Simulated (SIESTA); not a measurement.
## Energy of CdSe along an even scaling of the cell

System: CdSe (2 atoms in the cell).
Method: Kohn-Sham DFT of a periodic cell, LDA, PseudoDojo 0.4 standard, converted to PSML, no spin polarisation (SIESTA 5.4.2).

The 7 runs differ only in the geometry, by an even scaling of the cell at fixed fractional positions. The structure derives from a Materials Project entry.

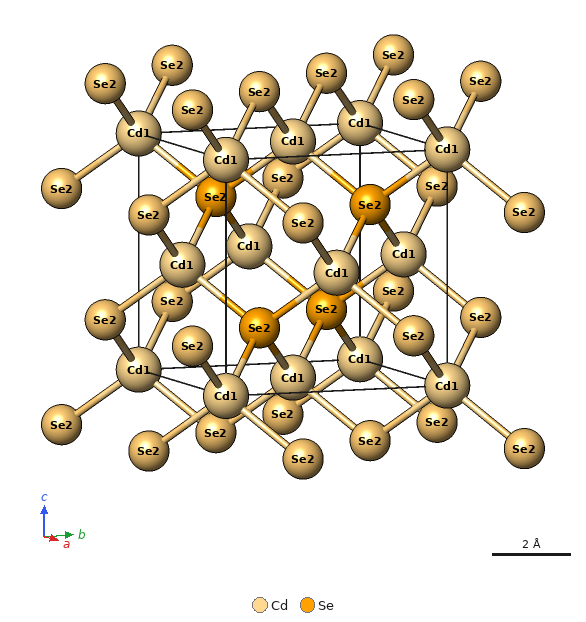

Figure 1. The structure of run 4 (ball-and-stick view of the cell 4 times as large as that of the calculation, set on its symmetry axes, seen slightly off an axis; neighbours outside the cell are drawn fainter; atoms are numbered from 1 in the order of the input). An atom can appear more than once, as a periodic image.

## Input of run 4
```
SystemName                      CdSe
SystemLabel                     CdSe
NumberOfSpecies                 2
NumberOfAtoms                   2
%block ChemicalSpeciesLabel
  1  48 Cd
  2  34 Se
%endblock ChemicalSpeciesLabel

LatticeConstant                 1.0 Ang
%block LatticeVectors
     0.0000000000     3.0702711986     3.0702711986
     3.0702711986     0.0000000000     3.0702711986
     3.0702711986     3.0702711986     0.0000000000
%endblock LatticeVectors
AtomicCoordinatesFormat         Fractional
%block AtomicCoordinatesAndAtomicSpecies
     0.0000000000     0.0000000000     0.0000000000  1  Cd
     0.2500000000     0.2500000000     0.2500000000  2  Se
%endblock AtomicCoordinatesAndAtomicSpecies

%block kgrid.MonkhorstPack
    8   0   0  0.0
    0   8   0  0.0
    0   0   8  0.0
%endblock kgrid.MonkhorstPack
XC.Functional                   LDA
XC.Authors                      PW92
PAO.BasisSize                   DZP
PAO.EnergyShift                 0.003 Ry
Mesh.Cutoff                     800 Ry
OccupationFunction              FD
ElectronicTemperature           0.05 eV
MaxSCFIterations                120
SCF.MustConverge                false
SCF.Mixer.Method                Pulay
SCF.Mixer.Weight                0.25
SCF.Mixer.History               8
SCF.DM.Tolerance                5.0e-05
SCF.H.Tolerance                 1.0e-03 eV
WriteForces                     true
Charge.Mulliken                 end
%block PAO.Basis
  Cd 5
  n=4 0 2
    2.630 0.000
  n=5 0 2
    7.445 0.000
  n=4 1 2
    2.973 0.000
  n=5 1 1
    7.445
  n=4 2 2
    4.594 0.000
  Se 4
  n=4 0 2
    5.129 0.000
  n=4 1 2
    6.695 0.000
  n=3 2 2
    2.657 0.000
  n=4 2 1
    6.695
%endblock PAO.Basis
```

Command:
```bash
siesta < CdSe.fdf > CdSe.out 2>&1
```

Run 6 differs from it as follows:
```diff
-     0.0000000000     3.0702711986     3.0702711986
-     3.0702711986     0.0000000000     3.0702711986
-     3.0702711986     3.0702711986     0.0000000000
+     0.0000000000     3.1106741371     3.1106741371
+     3.1106741371     0.0000000000     3.1106741371
+     3.1106741371     3.1106741371     0.0000000000
```

## Results, with one run withheld

| run | volume per atom (Å³) | free energy per atom, from the lowest run given (meV) | pressure (GPa) | gap on the mesh (eV) |
| --- | --- | --- | --- | --- |
| 1 | 27.206 | 0.00 | 0.16 | 0.69 |
| 2 | 27.784 | 1.71 | −1.07 | 0.63 |
| 3 | 28.363 | 7.53 | −2.11 | 0.58 |
| 4 | 28.942 | 16.86 | −3.05 | 0.52 |
| 5 | 29.521 | 29.45 | −3.89 | 0.47 |
| 6 | 30.100 | ? | ? | ? |
| 7 | 30.679 | 62.66 | −5.25 | 0.37 |

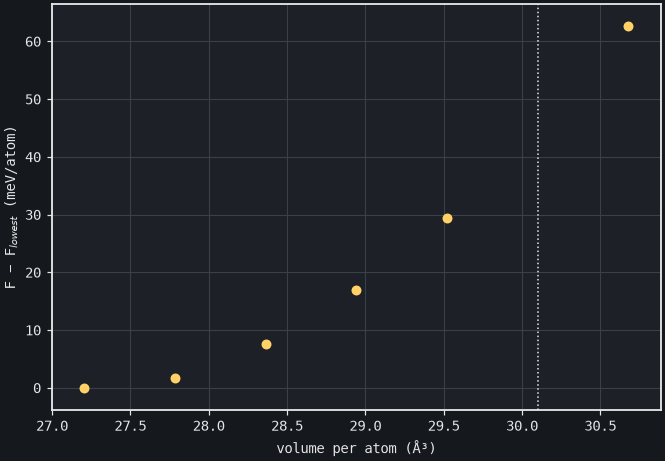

Figure 2. Free energy per atom of the runs given; the dotted line marks run 6.

Estimate the energy of run 6 from the others.

A cubic polynomial in V^(−2/3) (the Birch–Murnaghan form), fitted to the 6 runs given, misses them by at most 0.02 meV per atom. With x = V^(−2/3) − 0.10665 Å⁻², it reads F = 12.751 − 6791.6 x + 8.9044e+05 x² + 3.2223e+06 x³ (meV per atom). At run 6 it gives 44.81 meV per atom, and the run itself gives 44.83. The slope of the fit gives a pressure −dF/dV of −4.61 GPa there, and the run prints −4.60 GPa. The fit has its minimum at 27.266 Å³ per atom, where V d²F/dV² gives 59 GPa: the bulk modulus at this level, since symmetry fixes the shape and the positions. The gap on the mesh goes, without turning, from 0.69 eV in run 1 to 0.37 eV in run 7; run 6 has 0.42 eV. These are gaps of this functional on this mesh, which can miss the band edges; they aren't the measured gap.

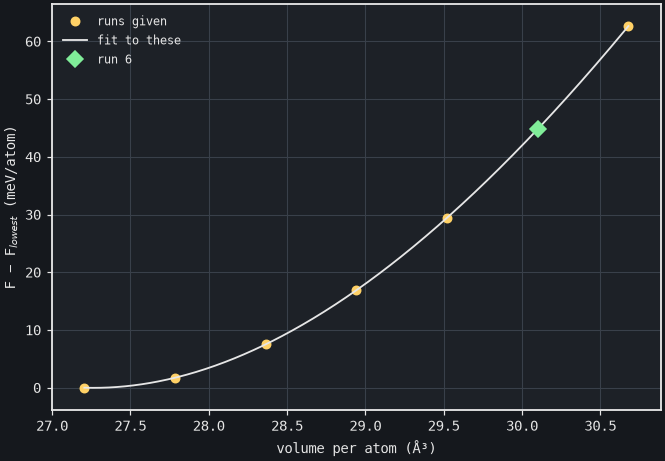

Figure 3. The fit and the withheld run.

## Some lines of the output (run 6)
```
[...]
outcell: Cell volume (Ang**3)        :     60.1996
stepf: Fermi-Dirac step function
siesta: Etot    =     -8065.744943
siesta: FreeEng =     -8065.744944
        iscf     Eharris(eV)        E_KS(eV)     FreeEng(eV)     dDmax    Ef(eV) dHmax(eV)
siesta: E_KS(eV) =            -8067.2473
siesta: E_KS - E_eggbox =     -8067.2473
siesta: Etot    =     -8067.247318
siesta: FreeEng =     -8067.247395
siesta:         Fermi =      -4.908242
siesta: Cell volume =         60.199592 Ang**3
    Orbital volume contribution        =           1.555701 eV
```

Notes: Points of doubt noted for this run: mulliken charges of long orbitals. With a small basis of atomic orbitals these values can differ much from converged plane-wave results.

Timing: 7 timed runs behind this (LDA single point; inputs of 2 atoms) needed 21 to 25 s of wall time each (median 22 s), on one thread of Intel Xeon 6975P-C (Granite Rapids). The hosts were shared with other jobs.
